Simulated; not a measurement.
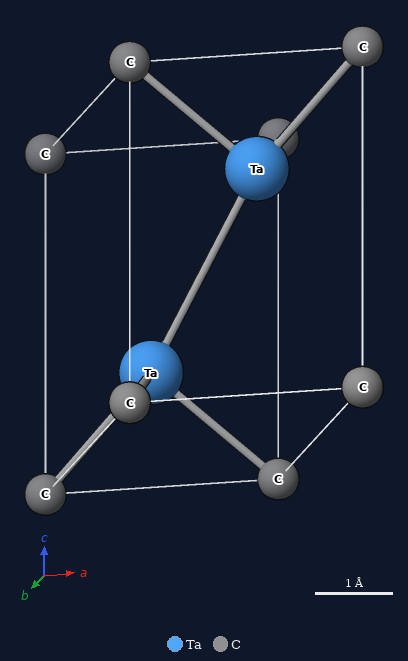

Lattice vibrations of solid Ta$_{2}$C, space group P-3m1 (No. 164), at the zone centre. A ball-and-stick model of the cell of the calculation, seen from a free direction.

The calculation used an electronic-structure code, DFT LDA, scalar-relativistic, plane waves, PAW.

The input:
```yaml
crystal:
  lattice:
    - [3.0771279738, 0.0, 0.0]
    - [-1.5385639869, 2.664870996, 0.0]
    - [0.0, 0.0, 4.8881533035]
  atoms:
    - { symbol: Ta, position: [0.3333333333, 0.6666666667, 0.2530795643] }
    - { symbol: Ta, position: [0.6666666667, 0.3333333333, 0.7469204357] }
    - { symbol: C, position: [0.0, 0.0, 0.0] }
basis:
  ecutwfc: 420
kpoints:
  mp_grid: { grid: [18, 18, 10] }
hamiltonian:
  xc: lda
scf:
  occupations: { method: fermi_dirac, width: 0.15 }
output:
  eigenvalues: true
phonons:
  method: dfpt
  eigenvectors: true
```

Launched with:
```bash
dft run input.yaml --threads 1 --pin off --max-ram 3072MiB --backend cpu --events-out ev --progress --plain --runs-dir out
```

The frequencies depend somewhat on the k-mesh and the smearing.

Question: Give the spectrum at this point.

Answer: The calculation's cell holds 3 atoms, so there are 6 optical modes, in 4 levels. The optical modes span E_g + A₁g + A₂u + E_u. No level is unstable.

```json
{"level": "1", "symmetry": "E_g", "frequency (cm⁻¹)": "130", "activity": "Raman-active"}
{"level": "2", "symmetry": "A₁g", "frequency (cm⁻¹)": "220", "activity": "Raman-active"}
{"level": "3", "symmetry": "A₂u", "frequency (cm⁻¹)": "655", "activity": "infrared-active"}
{"level": "4", "symmetry": "E_u", "frequency (cm⁻¹)": "674", "activity": "infrared-active"}
```

In this calculation the crystal has no gap, so free carriers would screen its infrared response.

The modes drawn as arrows (one member of each degenerate set):

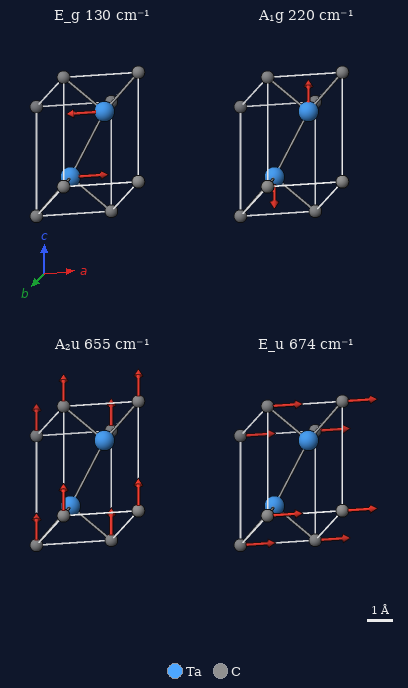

Cost: a run of the LDA phonon calculation behind this took 4.6 min on one thread of Arm Neoverse V2, with a peak memory of 2 GiB. The host was shared, so the time is rough. The program was a development build.
